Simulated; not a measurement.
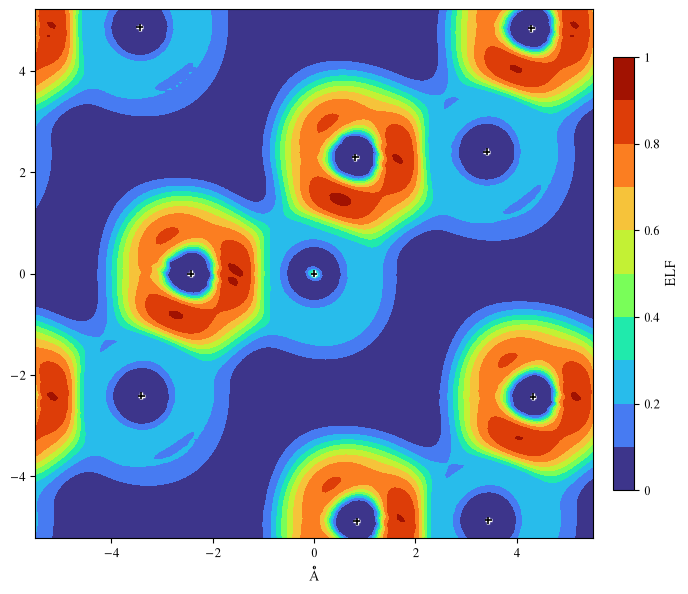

The ELF on a plane through atoms (crosses mark nuclei in the plane).

Method: DFT PBE, scalar-relativistic, plane waves, PAW.

Candidates:
A. In₁₅GaP₁₆ (cell charge +1, with a compensating background) (cell with a defect), a = 10.32 Å, b = 10.32 Å, c = 10.32 Å, α = 109.47°, β = 109.47°, γ = 109.47°. Spin-polarised.
B. Al₉InGa₈N₁₈ (cell charge +1, with a compensating background) (cell with a defect), a = 7.53 Å, b = 7.53 Å, c = 7.53 Å, α = 78.44°, β = 78.44°, γ = 78.44°. The program warned that a starting moment wasn't kept; spin-polarised, but the moments vanished.
C. RbBr, a = 12.15 Å, b = 12.15 Å, c = 12.15 Å, α = 109.47°, β = 109.47°, γ = 109.47°. Space group Fm-3m; a cell that goes back to a database of computed crystals (as listed there, or changed since), not necessarily the ambient phase.

Q: Which candidate gave the map?

A: Candidate A: In₁₅GaP₁₆ on the (101̄) plane of the calculation cell, which holds Ga, In and P. Ga–P (2.43 Å): the ELF peaks at about 0.90 between the atoms. In–P (2.60 Å): the ELF peaks at about 0.90 in the valence shell of P, 0.8 Å from its nucleus, and is about 0.55 at the midpoint.

Wall time of the runs: PBE single point (32 atoms), 10 s on 4 threads of Arm Neoverse V2; PBE relaxation (2 runs, 32 to 36 atoms), 60 s to 1.7 min each on 4 threads of Arm Neoverse V1. Each time covers all that its run computed. The hosts were shared, and the program was a development build.
